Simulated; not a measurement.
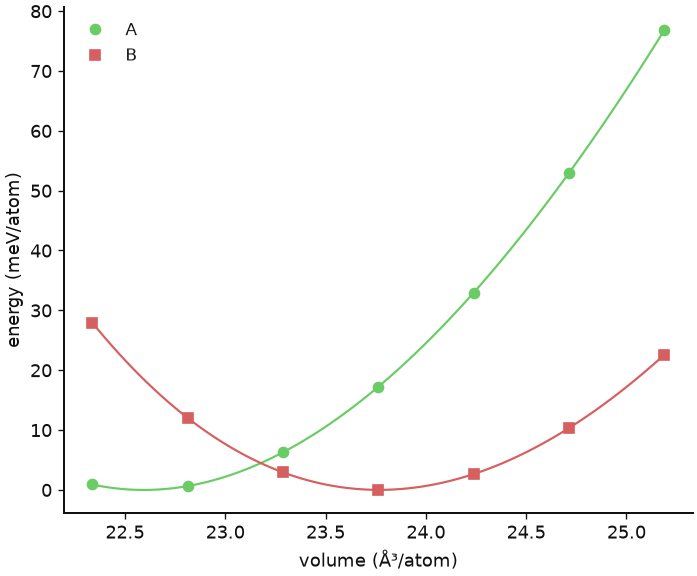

The figure compares two calculations of the energy against volume, each curve from its own zero. The first is for ZrS₂, space group P-3m1 (No. 164).

The cell holds 3 atoms.

Computed with an electronic-structure code: all-electron LAPW DFT, no spin polarisation; energies at scaled volumes of the given cell, shape and fractions fixed, counted from the fit's minimum, third-order Birch-Murnaghan fit. Level: LDA.

- k mesh: 8×8×5
- occupations: Fermi–Dirac
- smearing width: 0.05 eV
- potentials: all electron LAPW, scalar relativistic
- program settings: basis error eV/atom 0.002

In the second, the level changes from LDA to r2SCAN.

> Which of A and B is the second calculation, and what did the change do?

B. The equilibrium volume rises from 22.59 to 23.77 Å³/atom (+5.2 %) and the bulk modulus falls from 99.4 to 93.8 GPa (−5.6 %).

For both, limits of the calculation: shape and atomic fractions are frozen while scaling, which makes layered, chain and framework solids too stiff.

V0 and the bulk modulus come from third-order Birch–Murnaghan fits.

Wall times with 3 atoms in the input: LDA equation of state, 1.7 min; r2SCAN equation of state, 2.1 min. They ran on 2 threads of AMD EPYC 7R43 (Zen 3). The times give a sense of scale, and aren't a controlled comparison. The hosts were shared with other jobs. The program was a development build.
